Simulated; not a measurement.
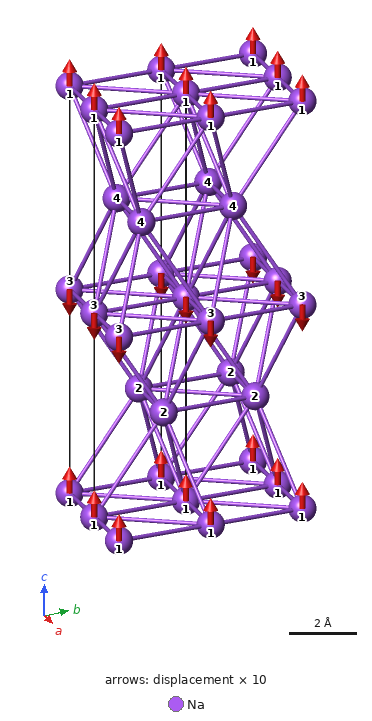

A symmetric starting cell of Na. The red arrows show how the atoms are displaced (without the part that the change of the cell carries along), magnified 10 times. Besides, the cell is strained by −2.9 % along c and +0.1 % across it (volume −2.8 %). The picture is a ball-and-stick view of the cell of the calculation, repeated 2 × 2 × 1 with one cell outlined, seen slightly off an axis.

Method: DFT PBEsol, scalar-relativistic, plane waves, PAW. (plane-wave cutoff 420 eV; k-point mesh 12 × 12 × 4; occupations gaussian; smearing width 0.1 eV; no spin polarisation)

How are the atoms displaced, and what does the calculation give?

Answer. Atoms are displaced by 0.08 Å relative to the cell: Na1 0.08 Å along +c. No relaxation follows. The starting cell wasn't computed here and needn't be at equilibrium, so the pressure needn't be due to the change alone. The pressure is 0.1 GPa (not all of it need come from the change, since the unchanged cell can be under pressure at this level too). The principal stresses (compression positive) are −0.1 GPa along c and 0.1 GPa across it. The largest forces, 0.062 eV/Å, act on Na1 and Na3; on Na3 it points along +c. The forces point straight back along the displacements (cosine −1.00). Near-neighbour distances before and after: Na–Na 3.793 → 3.652 to 3.786 Å. The space group (tolerance 0.01 Å) goes from P6_3/mmc (No. 194) to P-6m2 (No. 187).

Time and hardware: the PBEsol single point behind this (4 atoms in its input) took 16 s on one thread (processor not recorded). The program was a development build.
